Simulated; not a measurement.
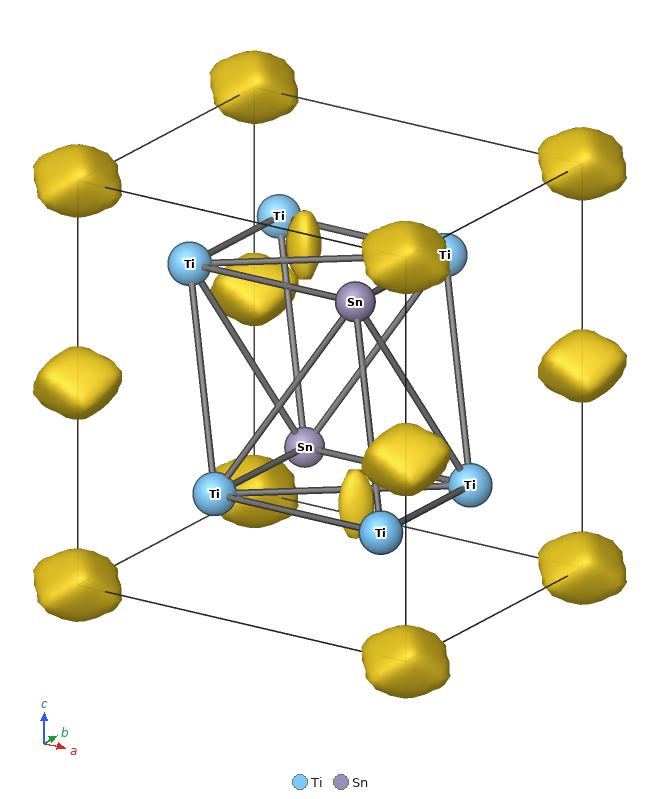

Ti$_{3}$Sn. Isosurface of the ELF at 0.65 (yellow), seen slightly off an axis. Only the valence region is drawn (cores and ρ < 0.01 e/Å³ removed). Sticks mark near contacts.

Space group P6₃/mmc; a cell that goes back to a database of computed crystals (as listed there, or changed since), not necessarily the ambient phase; computed without spin polarisation.

Method: DFT r2SCAN, scalar-relativistic, plane waves, PAW.

Core electrons are frozen (PAW), and the valence fields are smoothed inside the atomic spheres.

**Describe the localisation domains.**

At this value the surface marks out four pockets between the atoms, centred on no nucleus (multi-centre or interstitial), counted in one cell of 8 atoms. Regions shared between cells count once. Along the contacts the grid gives the following. Ti–Ti (2.91 Å): the ELF is about 0.25 at the midpoint; no shared electron pair shows on this line. Ti–Sn (2.94 Å): the ELF is about 0.35 at the midpoint.

**Metal or insulator at this level of theory?**

It is metallic or semimetallic at this level of theory: no gap opens.

The r2SCAN relaxation behind this (8 atoms in its input) needed 87 s on 2 threads of virtual AMD Turin (Zen 5), with a peak memory of 1.1 GiB. The command was `dft run input.yaml --threads 2 --pin off --max-ram 5120MiB --backend cpu --events-out ev --progress --plain --runs-dir out`. The host was shared, so the time is rough. The program was a development build.
